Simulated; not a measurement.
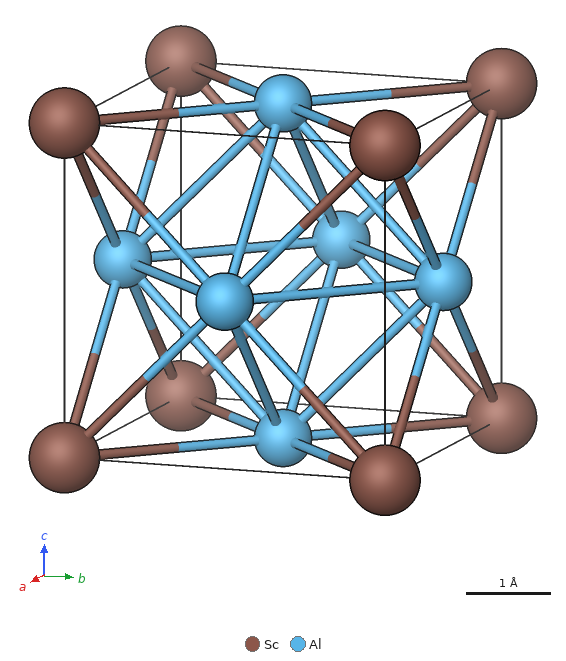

Lattice vibrations of a crystal of ScAl3, space group Pm-3m (No. 221), at the zone centre. A ball-and-stick model of the cell of the calculation, seen slightly off an axis.

All numbers below come from DFT PBE, scalar-relativistic, plane waves, PAW.

Input file:
```yaml
crystal:
  lattice:
    - [4.1080527044, 0.0, 0.0]
    - [0.0, 4.1080527044, 0.0]
    - [0.0, 0.0, 4.1080527044]
  atoms:
    - { symbol: Sc, position: [0.0, 0.0, 0.0] }
    - { symbol: Al, position: [0.5, 0.0, 0.5] }
    - { symbol: Al, position: [0.0, 0.5, 0.5] }
    - { symbol: Al, position: [0.5, 0.5, 0.0] }
basis:
  ecutwfc: 420
kpoints:
  mp_grid: { grid: [12, 12, 12] }
hamiltonian:
  xc: pbe
scf:
  occupations: { method: fermi_dirac, width: 0.15 }
output:
  eigenvalues: true
phonons:
  method: dfpt
  eigenvectors: true
  qmesh: [2, 2, 2]
  temperatures: { t_max: 1000, t_step: 100 }
  qpath:
    path:
      - [[0.0, 0.0, 0.0], [0.0, 0.5, 0.0], [0.5, 0.5, 0.0], [0.0, 0.0, 0.0], [0.5, 0.5, 0.5], [0.0, 0.5, 0.0]]
      - [[0.5, 0.5, 0.5], [0.5, 0.5, 0.0]]
    npoints: 8
```

Command:
```bash
dft run input.yaml --threads 1 --pin off --max-ram 2560MiB --backend cpu --events-out ev --progress --plain --runs-dir out
```

The frequencies depend somewhat on the k-mesh and the smearing.

### Give the spectrum at this point.

The calculation's cell holds 4 atoms, so there are 9 optical modes, in 3 levels. The optical modes span 2T₁u + T₂u. No level is unstable.

```tsv
level	symmetry	frequency (cm⁻¹)	activity
1	T₁u	230	infrared-active
2	T₂u	251	silent
3	T₁u	328	infrared-active
```

In this calculation the crystal has no gap, so free carriers would screen its infrared response.

The modes drawn as arrows (one member of each degenerate set):

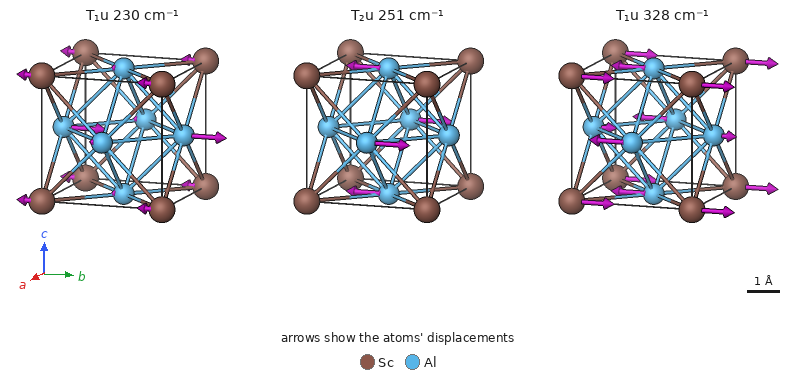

The PBE phonon run behind this took 23 min (wall time) on one thread of Intel Xeon at 2.5 GHz (Skylake/Cascade Lake), with a peak memory of 1.1 GiB. The host was shared, so the time is rough. The program was a development build.
